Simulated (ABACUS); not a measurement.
# Electronic-structure run, with input and output: Li (part 2 of 2)

The same run, continued: Li (Im-3m, 1 atom in the cell); Kohn-Sham DFT of a periodic cell, TASK, SG15 ONCV 1.2 PBE, no spin polarisation (ABACUS 3.10.1); cutoff 1170.09 eV, 7×7×7 k-mesh, fermi-dirac of 0.05 eV. The structure derives from an entry of the Crystallography Open Database.

Geometry of the input (Å; fractional positions):
```
1.7547  1.7547  1.7547
-1.7547  1.7547  1.7547
-1.7547  -1.7547  1.7547
Li 0.0000  0.0000  0.0000
```

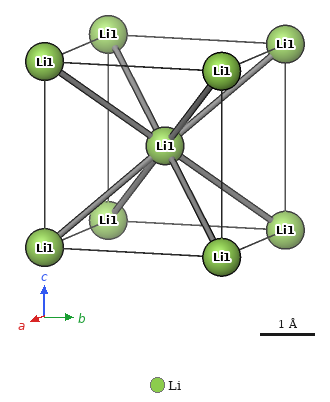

**Figure 1.** The structure (ball-and-stick view of the cell 2 times as large as that of the calculation, set on its symmetry axes, seen slightly off an axis; atoms are numbered from 1 in the order of the input).

### The program's output, continued
```
----------------------------------------------------------
 E_KohnSham     -14.0928400852       -191.7429261616
 E_Harris       -14.2058925842       -193.2810843205
 E_Fermi        0.2283722289         3.1071635786
----------------------------------------------------------

 PW ALGORITHM --------------- ION=   1  ELEC=   3--------------------------------

 Density error is 0.000927546235638
                          Error Threshold = 5.50939484203e-05
----------------------------------------------------------
     Energy           Rydberg                 eV
----------------------------------------------------------
 E_KohnSham     -14.0705585949       -191.4397709330
 E_Harris       -14.2634127624       -194.0636864950
 E_Fermi        0.2442781509         3.3235747489
----------------------------------------------------------

 PW ALGORITHM --------------- ION=   1  ELEC=   4--------------------------------

 Density error is 0.0042191530873
                          Error Threshold = 3.09182078546e-05
----------------------------------------------------------
     Energy           Rydberg                 eV
----------------------------------------------------------
 E_KohnSham     -14.0358828077       -190.9679826454
 E_Harris       -13.9665774489       -190.0250348628
 E_Fermi        0.2170856979         2.9536024459
----------------------------------------------------------

 PW ALGORITHM --------------- ION=   1  ELEC=   5--------------------------------

 Density error is 6.09670717136e-05
                          Error Threshold = 3.09182078546e-05
----------------------------------------------------------
     Energy           Rydberg                 eV
----------------------------------------------------------
 E_KohnSham     -14.0643946277       -191.3559058577
 E_Harris       -14.0914535002       -191.7240607053
 E_Fermi        0.2561622332         3.4852659840
----------------------------------------------------------

 PW ALGORITHM --------------- ION=   1  ELEC=   6--------------------------------

 Density error is 0.000395452249006
                          Error Threshold = 2.03223572379e-06
----------------------------------------------------------
     Energy           Rydberg                 eV
----------------------------------------------------------
 E_KohnSham     -14.0610394498       -191.3102563199
 E_Harris       -14.1384289436       -192.3631944007
 E_Fermi        0.2535212093         3.4493330110
----------------------------------------------------------

 PW ALGORITHM --------------- ION=   1  ELEC=   7--------------------------------

 Density error is 0.00124117546624
                          Error Threshold = 2.03223572379e-06
----------------------------------------------------------
     Energy           Rydberg                 eV
----------------------------------------------------------
 E_KohnSham     -14.0393055494       -191.0145514343
 E_Harris       -14.0731580714       -191.4751386251
 E_Fermi        0.2518728296         3.4269056539
----------------------------------------------------------

 PW ALGORITHM --------------- ION=   1  ELEC=   8--------------------------------

 Density error is 7.7484077571e-05
                          Error Threshold = 2.03223572379e-06
----------------------------------------------------------
     Energy           Rydberg                 eV
----------------------------------------------------------
 E_KohnSham     -14.0452262006       -191.0951060272
 E_Harris       -14.0568771319       -191.2536250795
 E_Fermi        0.2618369834         3.5624749215
----------------------------------------------------------

 PW ALGORITHM --------------- ION=   1  ELEC=   9--------------------------------

 Density error is 7.14038561472e-05
                          Error Threshold = 2.03223572379e-06
----------------------------------------------------------
     Energy           Rydberg                 eV
----------------------------------------------------------
 E_KohnSham     -14.0391256056       -191.0121031744
 E_Harris       -14.0641218300       -191.3521942546
 E_Fermi        0.2601193882         3.5391058396
----------------------------------------------------------

 PW ALGORITHM --------------- ION=   1  ELEC=  10--------------------------------

 Density error is 0.000122329719779
                          Error Threshold = 2.03223572379e-06
----------------------------------------------------------
     Energy           Rydberg                 eV
----------------------------------------------------------
 E_KohnSham     -14.0418518604       -191.0491957730
 E_Harris       -14.0195176300       -190.7453229791
 E_Fermi        0.2572636281         3.5002512302
----------------------------------------------------------

 PW ALGORITHM --------------- ION=   1  ELEC=  11--------------------------------

 Density error is 0.00010489543902
                          Error Threshold = 2.03223572379e-06
----------------------------------------------------------
     Energy           Rydberg                 eV
----------------------------------------------------------
 E_KohnSham     -14.0436995388       -191.0743347283
 E_Harris       -14.0292816190       -190.8781688654
 E_Fermi        0.2570986877         3.4980071006
----------------------------------------------------------

 PW ALGORITHM --------------- ION=   1  ELEC=  12--------------------------------

 Density error is 1.91472636735e-05
                          Error Threshold = 2.03223572379e-06
----------------------------------------------------------
     Energy           Rydberg                 eV
----------------------------------------------------------
 E_KohnSham     -14.0453315974       -191.0965400241
 E_Harris       -14.0348499364       -190.9539297102
 E_Fermi        0.2574112692         3.5022599911
----------------------------------------------------------

 PW ALGORITHM --------------- ION=   1  ELEC=  13--------------------------------

 Density error is 9.0719960235e-06
                          Error Threshold = 6.38242122449e-07
----------------------------------------------------------
     Energy           Rydberg                 eV
----------------------------------------------------------
 E_KohnSham     -14.0461592439       -191.1078007326
 E_Harris       -14.0396761569       -191.0195938081
 E_Fermi        0.2571574611         3.4988067537
----------------------------------------------------------

 PW ALGORITHM --------------- ION=   1  ELEC=  14--------------------------------

 Density error is 1.52449177299e-06
                          Error Threshold = 3.0239986745e-07
----------------------------------------------------------
     Energy           Rydberg                 eV
----------------------------------------------------------
 E_KohnSham     -14.0472783718       -191.1230272488
 E_Harris       -14.0443169748       -191.0827353749
 E_Fermi        0.2573283575         3.5011319186
----------------------------------------------------------

 PW ALGORITHM --------------- ION=   1  ELEC=  15--------------------------------

 Density error is 1.14175687657e-09
                          Error Threshold = 5.08163924332e-08
----------------------------------------------------------
     Energy           Rydberg                 eV
----------------------------------------------------------
 E_KohnSham     -14.0472925597       -191.1232202850
 E_KS(sigma->0) -14.0471496102       -191.1212753576
 E_Harris       -14.0473313681       -191.1237483004
 E_band         -7.6841102724        -104.5476837652
 E_one_elec     -9.4300528069        -128.3024506143
 E_Hartree      3.3663553866         45.8016147506
 E_xc           -3.0443770717        -41.4208750357
 E_Ewald        -4.9389321688        -67.1976195307
 E_entropy(-TS) -0.0002858990        -0.0038898548
 E_descf        0.0000000000         0.0000000000
 E_exx          0.0000000000         0.0000000000
 E_Fermi        0.2572134401         3.4995683872
----------------------------------------------------------

 charge density convergence is achieved
 final etot is -191.12322028 eV
 EFERMI = 3.4995683872 eV
The vacuum level is 2.1728916726 eV

 STATE ENERGY(eV) AND OCCUPATIONS    NSPIN == 1
 1/20 kpoint (Cartesian) = 0.0000 0.0000 0.0000 (492 pws)
       1       -53.0197     0.00583090
       2       -1.84073     0.00583090
       3        26.8781        0.00000
       4        26.8781        0.00000
       5        26.8781        0.00000
       6        29.8622        0.00000
       7        29.8622        0.00000
       8        29.8622        0.00000
       9        31.2605        0.00000
      10        31.2605        0.00000
      11        31.3707        0.00000
      12        31.3707        0.00000

 2/20 kpoint (Cartesian) = 0.0000 0.14286 0.14286 (496 pws)
       1       -53.0161      0.0699708
       2       -1.24991      0.0699708
       3        21.4628        0.00000
       4        24.1923        0.00000
       5        25.2298        0.00000
       6        26.1752        0.00000
       7        27.8272        0.00000
       8        29.9797        0.00000
       9        32.2873        0.00000
      10        33.8000        0.00000
      11        36.3419        0.00000
      12        36.5126        0.00000

 3/20 kpoint (Cartesian) = 0.0000 0.28571 0.28571 (502 pws)
       1       -53.0079      0.0699708
       2       0.504748      0.0699708
       3        14.5365        0.00000
       4        21.6624        0.00000
       5        22.8227        0.00000
       6        23.2757        0.00000
       7        27.7645        0.00000
       8        31.6207        0.00000
       9        36.1868        0.00000
      10        40.0220        0.00000
      11        42.4238        0.00000
      12        43.1221        0.00000

 4/20 kpoint (Cartesian) = 0.0000 0.42857 0.42857 (512 pws)
       1       -53.0014      0.0699708
       2        3.15587      0.0698985
       3        9.23565    1.05174e-51
       4        20.3666        0.00000
       5        21.5043        0.00000
       6        21.8189        0.00000
       7        28.3712        0.00000
       8        34.4554        0.00000
       9        38.2072        0.00000
      10        40.5815        0.00000
      11        42.3225        0.00000
      12        46.9541        0.00000

 5/20 kpoint (Cartesian) = -0.14286 0.14286 0.28571 (500 pws)
       1       -53.0102       0.139942
       2     -0.0723882       0.139942
       3        17.3903        0.00000
       4        19.2283        0.00000
       5        22.5537        0.00000
       6        27.2478        0.00000
       7        28.3234        0.00000
       8        31.0127        0.00000
       9        34.3083        0.00000
      10        37.7030        0.00000
      11        38.5472        0.00000
      12        42.8768        0.00000

 6/20 kpoint (Cartesian) = -0.14286 0.28571 0.42857 (502 pws)
       1       -53.0029       0.279883
       2        2.22644       0.279883
       3        11.7209    1.08923e-72
       4        16.7823        0.00000
       5        20.9446        0.00000
       6        26.8215        0.00000
       7        28.8717        0.00000
       8        33.2662        0.00000
       9        37.7698        0.00000
      10        38.6949        0.00000
      11        43.8167        0.00000
      12        45.3675        0.00000

[... levels at 14 further k points ...]

------------------------------------------------------------------------------------------
 TOTAL-FORCE (eV/Angstrom)
------------------------------------------------------------------------------------------
                       Li1         0.0000000000         0.0000000000         0.0000000000
------------------------------------------------------------------------------------------

----------------------------------------------------------------
 TOTAL-STRESS (KBAR)
----------------------------------------------------------------
     -1005.7390738096         0.0000000000         0.0000000000
         0.0000000000     -1005.7390738096         0.0000000000
         0.0000000000         0.0000000000     -1005.7390738096
----------------------------------------------------------------
 TOTAL-PRESSURE: -1005.739074 KBAR

 --------------------------------------------
 !FINAL_ETOT_IS -191.1232202849988369 eV
 --------------------------------------------
```

Launch command: `OMP_NUM_THREADS=1 mpirun -np 4 abacus > log`.
